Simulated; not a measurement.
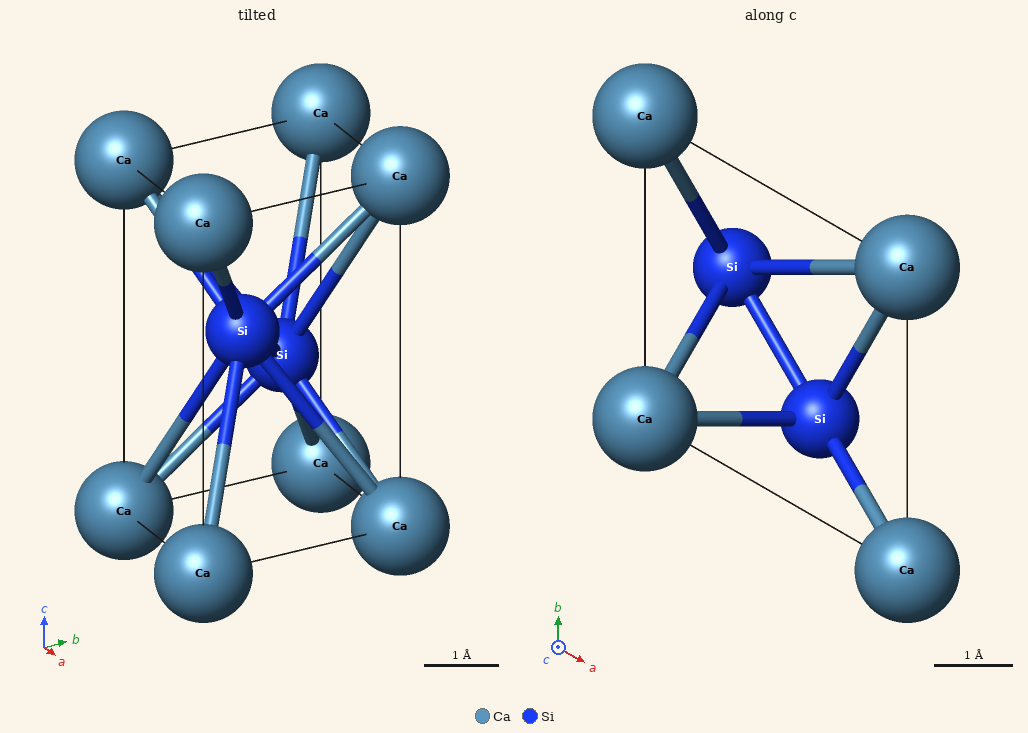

View slightly off an axis and along the c axis, drawn as a ball-and-stick model. Atoms at the boundary of the conventional unit cell (the box) are drawn once for each face, edge or corner they touch. Cell: a = 3.89 Å, b = 3.89 Å, c = 4.93 Å, α = 90.00°, β = 90.00°, γ = 120.00°.

Origin of the cell: a structure as deposited in the Crystallography Open Database. Earlier steps of the study may have refined or changed the cell and positions. It was run through an electronic-structure code as a DFT input.

Explain the picture.

The formula is CaSi2. Its lattice is primitive hexagonal, its space group P-3m1 (No. 164). The cell has 3 atoms, namely 1 Ca, 2 Si. About every Ca there are twelve Si at about 3.0 to 3.7 Å. Each Si has six Ca and three Si (about 3.0 to 3.7 Å to Ca, 2.4 Å to Si). With all bonds counted the structure is a three-dimensional framework. Leaving out the bonds to Ca, what remains is Si layers parallel to (001).

Computed with DFT PBE, scalar-relativistic, plane waves, PAW. Settings: a basis cut at 420 eV, 12×12×10 k-points, Gaussian smearing of 0.1 eV, no spin polarisation.

How large a gap does the method give, if there is one?

A metal: bands cross the Fermi level.

What net charge does each kind of atom have (Bader)?

Ca +1.31 e; Si -0.65 e.

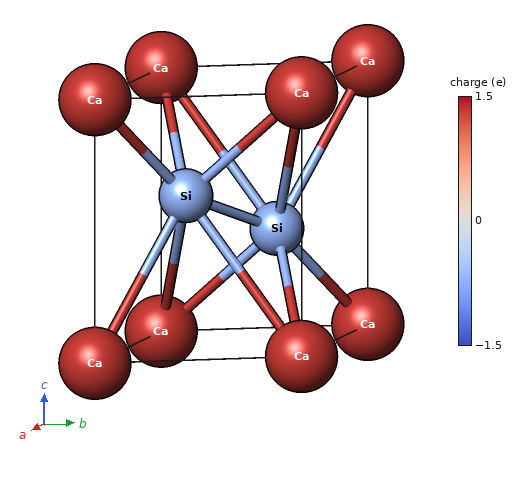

The atoms coloured by those charges. The run's cell of 3 atoms is drawn.

Is the structure in equilibrium?

Yes. All forces vanish to within 0.01 eV/Å. The pressure is 0.0 GPa, close to zero.

Cost: a run of the PBE single point behind this (3 atoms in its input) took 58 s of wall time on one thread of Arm Neoverse V1. The command was `dft run input.yaml --threads 1 --pin off --max-ram 2560MiB --backend cpu --events-out ev --progress --plain --runs-dir out`. The host was shared, and the program was a development build.
